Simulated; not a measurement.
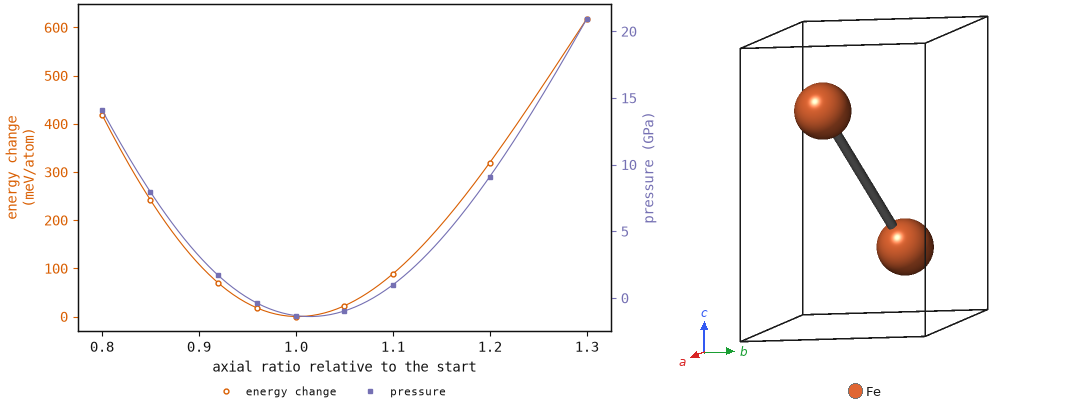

The figure shows the energy change and pressure against relative axial ratio for Fe, space group P6_3/mmc (No. 194). The cell is drawn beside the plot.

Cell as given: a = 2.434 Å, b = 2.434 Å, c = 3.842 Å, α = 90.00°, β = 90.00°, γ = 120.00°; 2 atoms.

How it was computed, with an electronic-structure code: deformation of a crystal at fixed volume, lengths along the axis scaled against those across it, fractional coordinates fixed, by plane-wave density functional theory with PAW datasets, free energies less that of the undisturbed cell, pressure positive in compression; scalar-relativistic. Level: PBEsol, no spin polarisation.

wave cutoff 420 eV; k mesh 24×24×14; occupations Gaussian; smearing width 0.15 eV; k shift (0, 0, 0) (mesh steps); start as given; path axial; axis direction (0, 0, 1) (Cartesian unit vector).

Tabulate the plotted points.

```json
{"axial ratio relative to the start": "0.80", "energy change (meV/atom)": "419", "pressure (GPa)": "14.1"}
{"axial ratio relative to the start": "0.85", "energy change (meV/atom)": "242", "pressure (GPa)": "8.0"}
{"axial ratio relative to the start": "0.92", "energy change (meV/atom)": "70", "pressure (GPa)": "1.7"}
{"axial ratio relative to the start": "0.96", "energy change (meV/atom)": "18", "pressure (GPa)": "-0.4"}
{"axial ratio relative to the start": "1.00", "energy change (meV/atom)": "0", "pressure (GPa)": "-1.3"}
{"axial ratio relative to the start": "1.05", "energy change (meV/atom)": "22", "pressure (GPa)": "-1.0"}
{"axial ratio relative to the start": "1.10", "energy change (meV/atom)": "89", "pressure (GPa)": "1.0"}
{"axial ratio relative to the start": "1.20", "energy change (meV/atom)": "320", "pressure (GPa)": "9.1"}
{"axial ratio relative to the start": "1.30", "energy change (meV/atom)": "618", "pressure (GPa)": "20.9"}
```

Caveats: no spin polarisation, a magnetic state may lie lower; reference crystal is not relaxed; the atomic fractions, and in a volume scan the shape, are frozen while scaling, which makes layered, chain and framework solids too stiff.

Run times: 9 of the runs behind this (PBEsol single point; inputs of 2 atoms) took 10 to 15 s of wall time each (median 11 s), on one thread (processor not recorded). The program was a development build.
